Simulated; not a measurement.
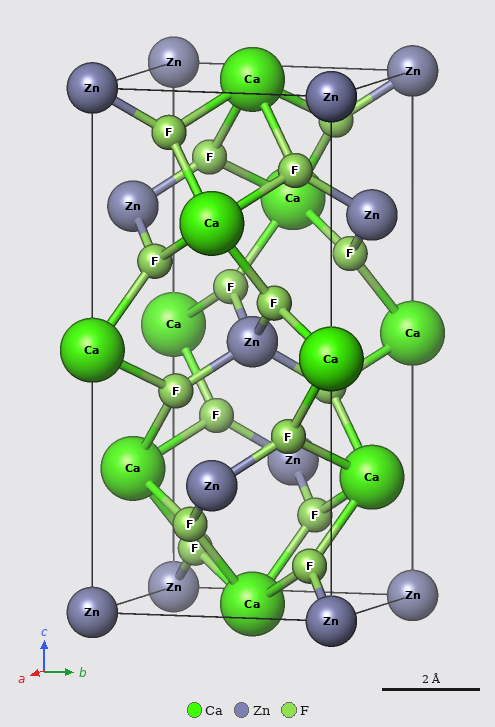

Ball-and-stick drawing of the structure, looking slightly off an axis. The wireframe shows the conventional unit cell.

CaZnF₄, space group I4_1/a (No. 88), a = 5.257 Å, b = 5.257 Å, c = 10.987 Å, α = 90.00°, β = 90.00°, γ = 90.00°. The model was built from a structure as deposited in the Crystallography Open Database. Earlier steps of the study may have refined or changed the cell and positions. It was run through an electronic-structure code as a DFT input.

This one geometry was computed with an electronic-structure code (DFT, plane waves, PAW) at six levels of theory: dielectric-dependent PBE0 (fraction 1/eps_inf of PBE), PBE, PBE0, r2SCAN, HSE06 and LDA. It was relaxed beforehand with r2SCAN.

Q: Which level gives the highest pressure at this volume, and what does that say about its equilibrium volume?

A: Highest: PBE (4.6 GPa), which points to the largest equilibrium volume. Lowest, with the smallest volume: LDA (-5.4 GPa). Levels within 0.5 GPa of each other can't be told apart.

Q: How does the band gap change with the level of theory?

A: LDA: a gap of 5.14 eV, direct; PBE: a gap of 5.39 eV, direct; r2SCAN: a gap of 6.05 eV, direct; HSE06: a gap of 7.76 eV, direct; PBE0: a gap of 8.51 eV, direct; dielectric-dependent PBE0 (fraction 1/eps_inf of PBE): a gap of 10.66 eV, direct.

Q: Collect the results in a table.

A:
| level | cutoff (eV) | k-mesh of the run's cell | gap (eV) | pressure (GPa) |
| --- | --- | --- | --- | --- |
| dielectric-dependent PBE0 (fraction 1/eps_inf of PBE) | 420 | 4×4×4 | 10.66 | -0.1 |
| PBE | 420 | 8×8×8 | 5.39 | 4.6 |
| PBE0 | 420 | 4×4×4 | 8.51 | 1.7 |
| r2SCAN | 500 | 8×8×8 | 6.05 | 0.0 |
| HSE06 | 420 | 4×4×4 | 7.76 | 1.9 |
| LDA | 420 | 8×8×8 | 5.14 | -5.4 |

Gaps are taken on the k-mesh or band path of each run.

Time and hardware: 6 timed runs behind this (inputs of 12 atoms) took 28 s to 8.6 min of wall time each (median 3.5 min), on 4 threads of Arm Neoverse N1. Of these: LDA single point, 28 s; PBE band structure, 31 s; r2SCAN single point, 59 s; HSE06 single point, 6.1 min; PBE0 single point, 6.2 min. Launch command: `dft run input.yaml --threads 4 --pin off --max-ram 7372MiB --backend cpu --events-out ev --progress --plain --runs-dir out`. The times give a sense of scale, and aren't a controlled comparison. The hosts were shared, and the program was a development build.
